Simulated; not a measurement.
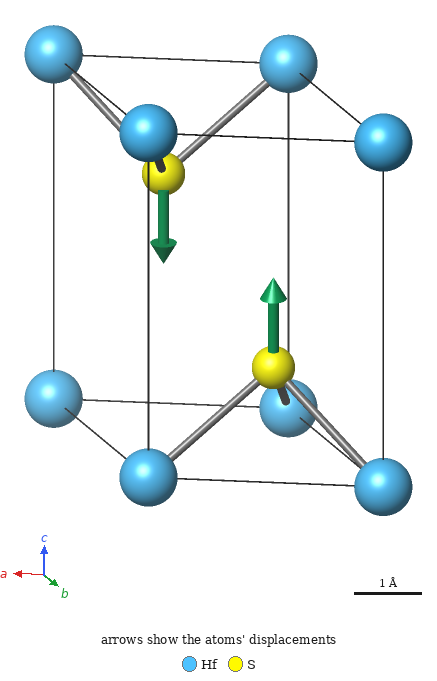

Lattice vibrations of a crystal of HfS₂ relaxed at 2 GPa, space group P-3m1 (No. 164), at the zone centre. The optical levels lie at 158 (×2), 262 (×2), 311, 343 cm⁻¹. One mode is drawn. The green arrows give the relative displacements of the atoms. The picture is a ball-and-stick view of the cell of the calculation, seen from a free direction.

Level of theory: DFT PBE+D3(BJ), scalar-relativistic, plane waves, PAW. Settings: plane-wave cutoff 420 eV; k-point mesh 12 × 12 × 6; occupations fixed; target pressure 2 GPa; no spin polarisation.

Frequencies are those without the non-analytic (LO–TO) term.

To which level does it belong?

The level at 343 cm⁻¹. This is the A₁g mode, the highest optical level, Raman-active by symmetry. The Hf atoms stay at rest; all motion is along c; atoms of one kind move against one another, with no net shift of their sublattice.

Time and hardware: the PBE+D3(BJ) phonon run behind this took 5.9 min of wall time on one thread of Arm Neoverse V2, with a peak memory of 1.6 GiB. The host was shared, so the time is rough. The program was a development build.
